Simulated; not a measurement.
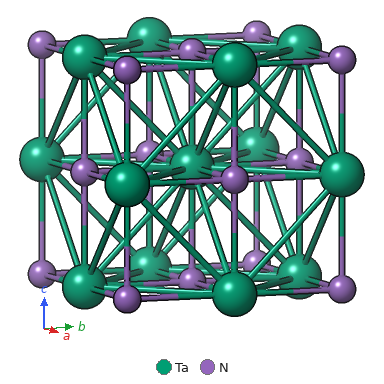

System: TaN, space group Fm-3m (No. 225). The picture shows the conventional cell.

The given structure:
```
Ta N
1.0
     0.00000    2.17900    2.17900
     2.17900    0.00000    2.17900
     2.17900    2.17900    0.00000
Ta N
1 1
Direct
  0.50000 0.50000 0.50000
  0.00000 0.00000 0.00000
```

Computed with an electronic-structure code: periodic Kohn-Sham DFT of a crystal at fixed atoms, scaled to the stated factor times the given cell, energy less spherical unpolarised free atoms. Level: PBE.

method all-electron LAPW; relativity scalar; k mesh 9×9×9; occupations Fermi–Dirac; smearing width 0.02 eV; basis error target 0.5 (meV/atom); nucleus Gaussian.

V(given) is 10.35 Å³/atom.

Describe the result: the energy less free atoms against V/V(given). The V/V(given) takes the values 0.9400, 0.9405, 0.9600, 0.9800, 0.9900, 1.0000, 1.0100, 1.0200, 1.0400, 1.0600.

A third-order Birch–Murnaghan fit gives V0 = 10.77 Å³/atom, B0 = 328 GPa and B′ = 4.3. The energy less free atoms is −9.7661 eV/atom at V/V(given) 0.9400 and −9.8880 eV/atom at 1.0600; the lowest computed point is at V/V(given) 1.0400 (−9.8914 eV/atom), and no other minimum shows.

| V/V(given) | energy less free atoms (eV/atom) |
| --- | --- |
| 0.9400 | −9.7661 |
| 0.9405 | −9.7674 |
| 0.9600 | −9.8136 |
| 0.9800 | −9.8488 |
| 0.9900 | −9.8621 |
| 1.0000 | −9.8727 |
| 1.0100 | −9.8809 |
| 1.0200 | −9.8866 |
| 1.0400 | −9.8914 |
| 1.0600 | −9.8880 |

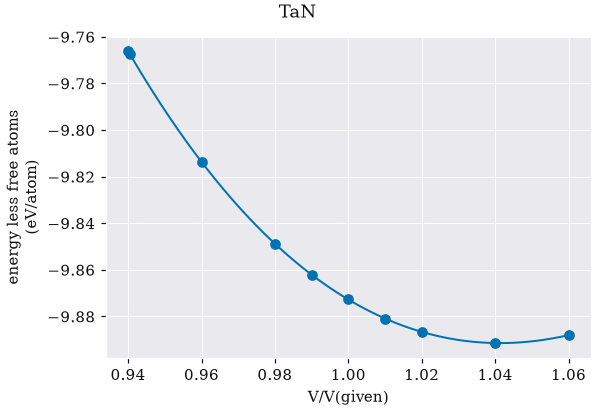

Limits of the calculation: no spin-orbit coupling on heavy atoms.

Time and hardware: 10 timed runs behind this (inputs of 2 atoms) needed 12 to 22 s of wall time each (median 16 s), on one thread of Arm Neoverse V1. Launch command: `dft run input.yaml --threads 1 --pin off --max-ram 3072MiB --backend cpu --events-out ev --progress --plain --runs-dir out`. The hosts were shared, so the times are rough. The program was a development build.
